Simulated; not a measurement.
**Ti9GaO20 (cell with a defect): density, localisation and related maps**

```
CELL_PARAMETERS angstrom
-1.89960 -5.69880 4.84887
-5.69880 1.89960 -4.84887
5.69880 -1.89960 -4.84887
ATOMIC_POSITIONS crystal
Ga 0.40000 0.80000 0.60000
Ti 0.99292 0.99909 0.99518
Ti 0.20392 0.40482 0.79775
Ti 0.80708 0.60225 0.20617
Ti 0.59608 0.19383 0.40091
Ti 0.50132 0.25144 0.75431
Ti 0.10287 0.44988 0.14856
Ti 0.29868 0.85299 0.95012
Ti 0.90000 0.05000 0.35000
Ti 0.69713 0.64569 0.54701
O 0.50042 0.04496 0.54144
O 0.10166 0.24448 0.94448
O 0.29958 0.64102 0.74454
O 0.90000 0.84317 0.14317
O 0.69834 0.44282 0.34282
O 0.40000 0.59009 0.39009
O 0.99795 0.79098 0.79123
O 0.20020 0.19365 0.59126
O 0.80205 0.39328 0.99303
O 0.59980 0.99106 0.19345
O 0.50000 0.45552 0.95718
O 0.09648 0.65546 0.35504
O 0.30000 0.05718 0.15552
O 0.90000 0.25683 0.55683
O 0.70352 0.85856 0.75898
O 0.80239 0.80874 0.40894
O 0.40000 0.00991 0.80991
O 0.60025 0.40697 0.60902
O 0.19975 0.60877 0.00672
O 0.99761 0.20655 0.20635
```

Spin-polarised.

All numbers below come from DFT PBE, scalar-relativistic, plane waves, PAW.

The density is the valence pseudo-density of a PAW calculation; it isn't the true density close to the nuclei.

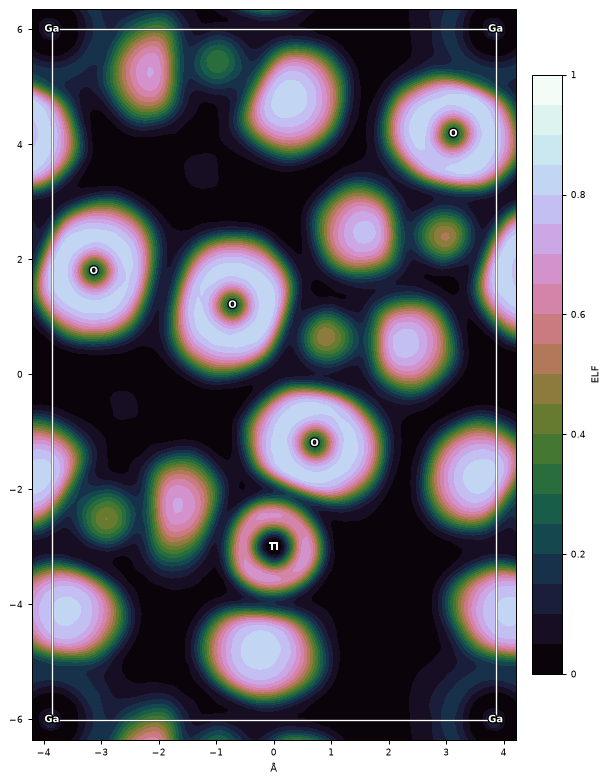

Figure 1. Electron localisation function on the (011) plane of the calculation cell.

Q: Interpret the plot.

A: Atoms in the plane: Ga, Ti and O. Atoms just off the plane (Ti, 0.7 Å away and O, 0.7 Å away) can leave unmarked features too. Ga–O (1.97 Å): the ELF peaks at about 0.85 in the valence shell of O, 0.6 Å from its nucleus, and is about 0.30 at the midpoint. Ti–O (1.94 Å): the ELF peaks at about 0.85 in the valence shell of O, 0.6 Å from its nucleus, and is about 0.20 at the midpoint; no shared electron pair shows on this line. The features right at Ti lie inside the PAW spheres, where the map follows smoothed inner orbitals and isn't to be read closely.

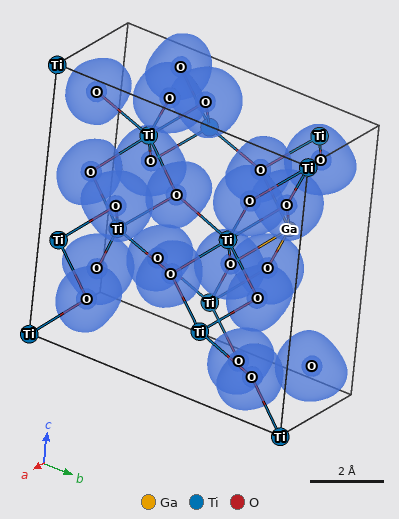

Figure 2. Isosurface of the electron localisation function at 0.6 (blue), seen slightly off an axis. Only the valence region is drawn (cores and ρ < 0.01 e/Å³ removed). Sticks mark near contacts.

Q: Identify the bonds, lone pairs and shells in this picture.

A: At this value the surface marks out 20 regions wrapped around O (the valence shell of each), counted in one cell of 30 atoms. Regions shared between cells count once. Profiles from the grid: Ti–O (1.88 Å): the ELF peaks at about 0.80 in the valence shell of O, 0.6 Å from its nucleus, and is about 0.25 at the midpoint (no localised pair shows between them).

Q: Does the calculation make it a metal, or give it a gap?

A: It has no gap at the Fermi level in this calculation.

Cost: the PBE relaxation behind this (30 atoms in its input) took 1.7 min (wall time) on 8 threads of Arm Neoverse V1, with a peak memory of 1.8 GiB. Command: `dft run input.yaml --threads 8 --pin off --max-ram 16384MiB --backend cpu --events-out ev --progress --plain --runs-dir out`. The host was shared with other jobs. The program was a development build.
